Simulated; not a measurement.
Start from this file.

```cif
data_structure
_symmetry_space_group_name_H-M 'P 1'
_symmetry_Int_Tables_number 1
_cell_length_a 4.5140
_cell_length_b 4.5140
_cell_length_c 13.3400
_cell_angle_alpha 90.000
_cell_angle_beta 90.000
_cell_angle_gamma 120.000
_cell_volume 235.40
loop_
_atom_site_label
_atom_site_type_symbol
_atom_site_fract_x
_atom_site_fract_y
_atom_site_fract_z
_atom_site_occupancy
Fe1 Fe 0.33333 0.66667 0.16667 1
Fe2 Fe 0.00000 0.00000 0.00000 1
C1 C 0.66667 0.33333 0.08333 1
C2 C 0.00000 0.00000 0.25000 1
O1 O 0.94467 0.33333 0.08333 1
O2 O 0.66667 0.61133 0.08333 1
O3 O 0.38867 0.05533 0.08333 1
O4 O 0.72200 0.00000 0.25000 1
O5 O 0.00000 0.72200 0.25000 1
O6 O 0.27800 0.27800 0.25000 1
Fe3 Fe 0.00000 0.00000 0.50000 1
Fe4 Fe 0.66667 0.33333 0.33333 1
C3 C 0.33333 0.66667 0.41667 1
C4 C 0.66667 0.33333 0.58333 1
O7 O 0.61133 0.66667 0.41667 1
O8 O 0.33333 0.94467 0.41667 1
O9 O 0.05533 0.38867 0.41667 1
O10 O 0.38867 0.33333 0.58333 1
O11 O 0.66667 0.05533 0.58333 1
O12 O 0.94467 0.61133 0.58333 1
Fe5 Fe 0.66667 0.33333 0.83333 1
Fe6 Fe 0.33333 0.66667 0.66667 1
C5 C 0.00000 0.00000 0.75000 1
C6 C 0.33333 0.66667 0.91667 1
O13 O 0.27800 0.00000 0.75000 1
O14 O 0.00000 0.27800 0.75000 1
O15 O 0.72200 0.72200 0.75000 1
O16 O 0.05533 0.66667 0.91667 1
O17 O 0.33333 0.38867 0.91667 1
O18 O 0.61133 0.94467 0.91667 1
```

> Characterise the structure given above.

Its composition is FeCO3. Symmetry: R-3c (No. 167), rhombohedral (trigonal R) lattice. Atoms per cell: 30 (6 Fe, 6 C, 18 O). The polyhedra are CO3 triangles and FeO6 octahedra; they share corners. Each Fe is bonded to six O in an octahedral arrangement at 1.98 Å. C bonds to three O in a trigonal planar arrangement at 1.25 Å. Each O atom is coordinated by two Fe and one C in a distorted trigonal planar arrangement (1.98 Å to Fe, 1.25 Å to C). The bonds build a three-dimensional framework.

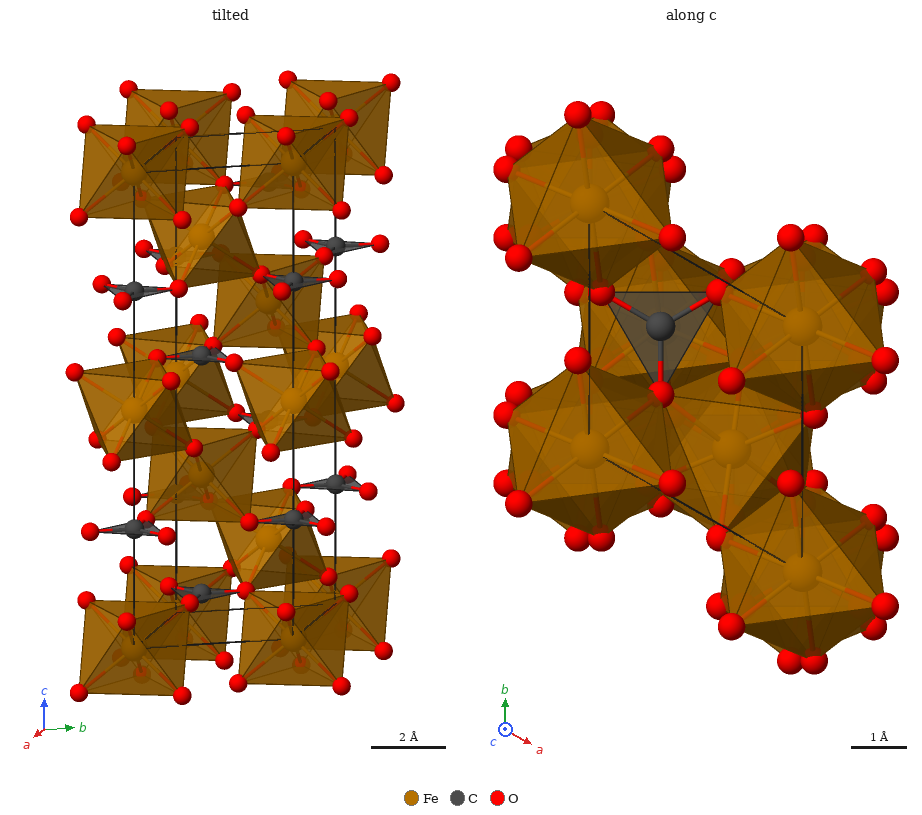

Polyhedral drawing of the structure, looking slightly off an axis and along the c axis. The edges of the conventional unit cell are marked. Some neighbours outside the box are added.

The model was built from a structure as deposited in the Crystallography Open Database. Earlier steps of the study may have refined or changed the cell and positions. It went into a calculation with the program.

At this level of theory the cell isn't at rest (compressed, at 46 GPa and force components up to 1.6 eV/Å), so its distances can differ from those at equilibrium, the more so the softer the solid.

Cost: the run behind this (10 atoms in its input) took 45 s of wall time on 4 threads of Intel Xeon at 2.6 GHz (Ice Lake), with a peak memory of 0.76 GiB. The command was `dft run input.yaml --threads 4 --pin off --max-ram 9216MiB --backend cpu --events-out ev --progress --plain --runs-dir out`. The host was shared with other jobs. The program was a development build.
